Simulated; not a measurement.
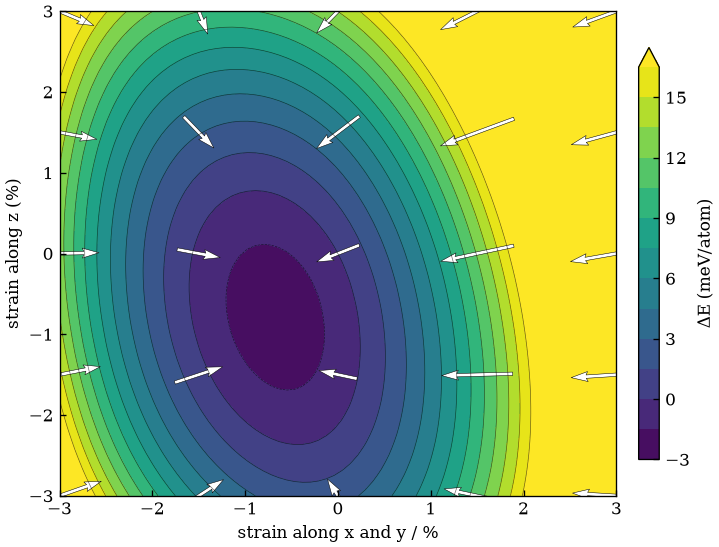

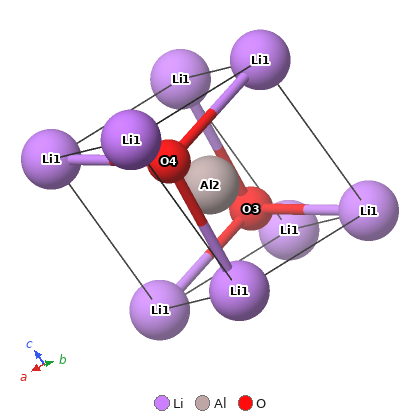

Energy landscape of LiAlO₂ (R-3m, No. 166; 4 atoms in the cell). The cell is strained homogeneously, by one strain along x and y and another along z, with fractional coordinates fixed (x along [1 0 0], z along [0 0 1] of the conventional cell). Coordinates scanned: (1) strain along x and y; (2) strain along z. Grid: 5 × 5 points. Points are written as (first, second). Energies are in meV/atom, from the unstrained cell. The reference cell is the one listed in the database, not relaxed at this level. All numbers below come from DFT LDA, scalar-relativistic, plane waves, PAW. Settings: cutoff 420 eV, k-mesh 9×9×9, gaussian smearing 0.05 eV, no spin polarisation.

Drawn: filled contours, arrows along the force (downhill), their lengths compressed, one colour for all values above the top of the scale. Between grid points the surface is interpolated. The second picture is the reference structure.

**Summarise what can be read from the map.**

The lowest grid point is at (0.0 %, −1.5 %), −0.9 meV/atom from the unstrained cell. The bottom of the well lies between grid points, at about (−0.7 %, −0.8 %), about 1.4 meV/atom lower on the interpolated surface. It is the only kind of minimum in the scanned range. The highest grid point, (3.0 %, 3.0 %), lies 54.0 meV/atom above the lowest. Round the minimum the valley is somewhat tilted: raising strain along x and y shifts the best value of strain along z downwards (coupling k₁₂/√(k₁₁k₂₂) about 0.2). The gap on the k-mesh is 6.6 eV at the lowest point and runs from 5.5 to 7.7 eV over the map.

The values on the grid:

| strain along z ↓, strain along x and y → | −3.0 | −1.5 | 0.0 | 1.5 | 3.0 |
| --- | --- | --- | --- | --- | --- |
| 3.0 | 20.5 | 10.5 | 13.5 | 28.1 | 53.1 |
| 1.5 | 14.4 | 3.1 | 4.9 | 18.3 | 42.3 |
| 0.0 | 12.7 | −0.3 | 0.0 | 12.1 | 35.0 |
| −1.5 | 15.4 | 0.6 | −0.9 | 9.7 | 31.2 |
| −3.0 | 22.7 | 5.8 | 2.4 | 11.2 | 31.0 |
